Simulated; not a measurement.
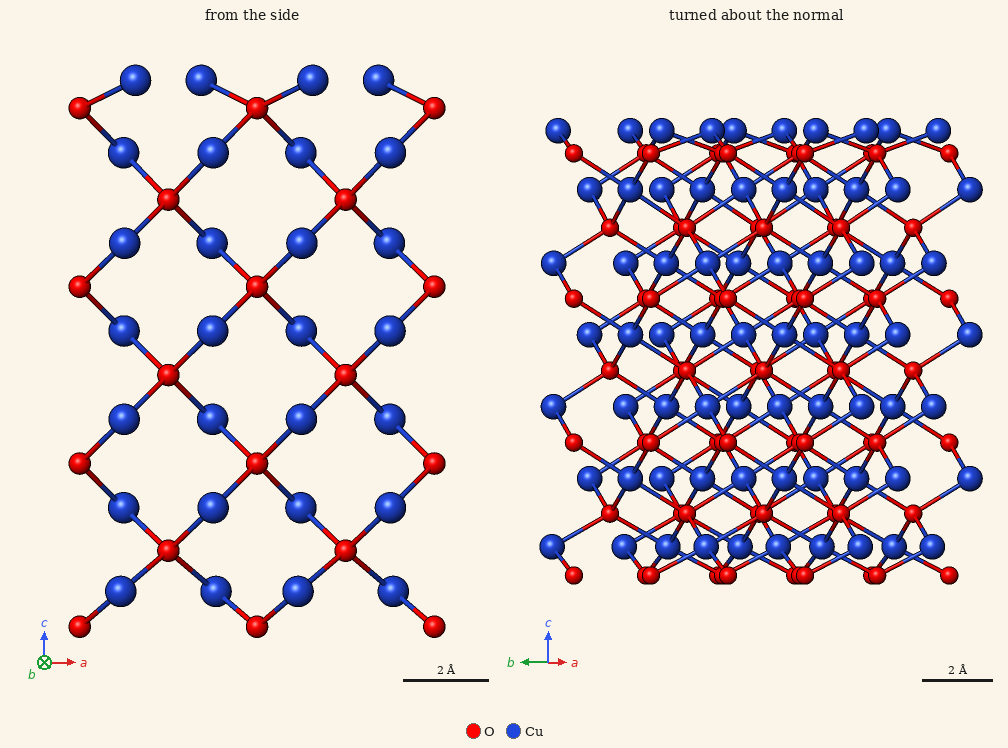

A ball-and-stick picture of a periodic slab, seen from the side and turned about the normal. The surface normal points up in side views; the vacuum is left out. 2×2 cells are drawn in the plane, with atoms at the edges repeated.

The cell holds 14 Cu, 14 O. The slab was cut from bulk CuO (Cccm).

**How is each face terminated?**

The top face ends in Cu, the bottom face in O. The faces differ, so the slab can carry a dipole.

**Read the thickness off the scale bar.**

About 13 Å from the lowest to the highest atom.

**State the number of planes and their content from above.**

14 planes: Cu / O / Cu / O / Cu / O / Cu / O / Cu / O / Cu / O / Cu / O.

**Which crystal face is exposed?**

(0 1 0).

Calculation details: DFT PBE, scalar-relativistic, plane waves, PAW; wavefunction cutoff 420 eV, an 8×7×1 mesh of k-points, Gaussian smearing of 0.1 eV, no spin polarisation.

**What work functions does the calculation give?**

4.23 eV at the top and 7.36 eV at the bottom.

Source of the structure: a structure based on an entry of the Crystallography Open Database, from which, or from its relaxed cell, a slab was cut. The atoms were relaxed in a fixed cell with DFT PBE, scalar-relativistic, plane waves, PAW.

The PBE relaxation behind this (28 atoms in its input) took 18 min on 4 threads of Arm Neoverse V2, with a peak memory of 4.2 GiB. The command was `dft run input.yaml --threads 4 --pin off --max-ram 10240MiB --backend cpu --events-out ev --progress --plain --runs-dir out`. The host was shared with other jobs. The program was a development build.
